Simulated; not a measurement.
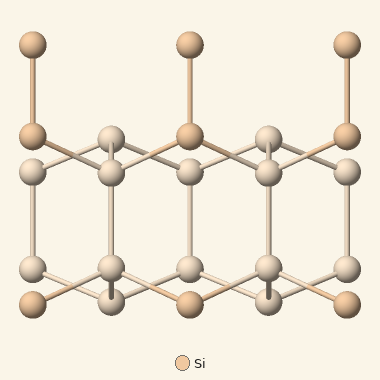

The system is Cl on a Si(100) slab cut from the P6_3/mmc phase, its upper half relaxed before the scan (16 atoms of substrate and one adsorbate in a 2 × 1 cell); the picture shows it without the atoms that are moved over the map. 
- Cl is moved over the surface cell; relaxed at each place: the height of the adsorbate's atoms; substrate rigid; the origin of the map has the adsorbate above Si13.
- Places are given modulo a cell vector. The map is drawn in real space over the plane of the surface.
- The scan uses a 6 × 6 grid; 24 points were computed and 12 follow by symmetry.
- Places are given in fractions of the 1 × 1 surface cell.
- Energies: eV, counted from the lowest grid point.
- The magnetic moment jumps between some neighbouring points.
- Method: DFT PBE, scalar-relativistic, plane waves, PAW. Settings: cutoff 420 eV, k-mesh 4×4×1, gaussian smearing 0.05 eV, spin-polarised.

Range: position of Cl17 along the first surface vector from 0.000 to 0.833; position of Cl17 along the second surface vector from 0.000 to 0.833.

Predict the map.

Answer. The lowest grid point is at (0/6, 3/6) of the cell vectors [nearest 1 Si at 2.15 Å]. The highest grid point, (3/6, 2/6) of the cell vectors [nearest 2 Si at 2.91 Å], lies 1.42 eV above the lowest. At the lowest point the adsorbate has 1 Si at 2.15 Å as nearest neighbours, at the highest 2 Si at 2.91 Å. Its relaxed height above the top atom is 1.93 Å at the lowest and 1.76 Å at the highest point.

| second ↓, first → | 0/6 | 1/6 | 2/6 | 3/6 | 4/6 | 5/6 |
| --- | --- | --- | --- | --- | --- | --- |
| 5/6 | 0.57 | 0.69 | 1.04 | 1.33 | 1.04 | 0.69 |
| 4/6 | 0.15 | 0.28 | 0.72 | 1.14 | 0.72 | 0.28 |
| 3/6 | 0.00 | 0.19 | 0.77 | 1.21 | 0.77 | 0.19 |
| 2/6 | 0.85 | 1.01 | 1.30 | 1.42 | 1.30 | 1.01 |
| 1/6 | 0.05 | 0.25 | 0.83 | 1.24 | 0.83 | 0.25 |
| 0/6 | 0.09 | 0.23 | 0.69 | 1.12 | 0.69 | 0.23 |

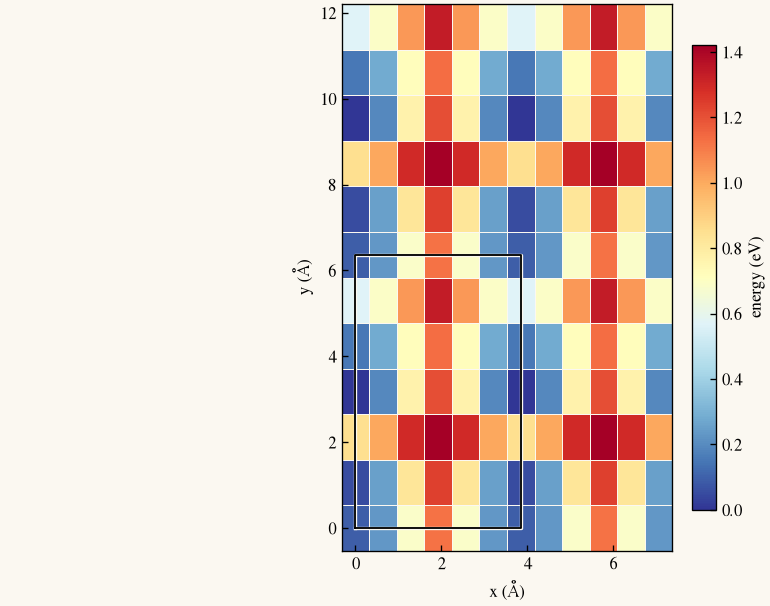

The picture shows one coloured cell a grid point, the outline of one cell of the 2 × 2 shown.

Each point was launched as `dft run input.yaml --threads 4 --pin off --max-ram 12288MiB --backend cpu --events-out ev --progress --plain --runs-dir out`. Time for the 24 points that were run: 87 min on 4 threads of Arm Neoverse V1 (shared host).

PAW datasets: the set soft_1.
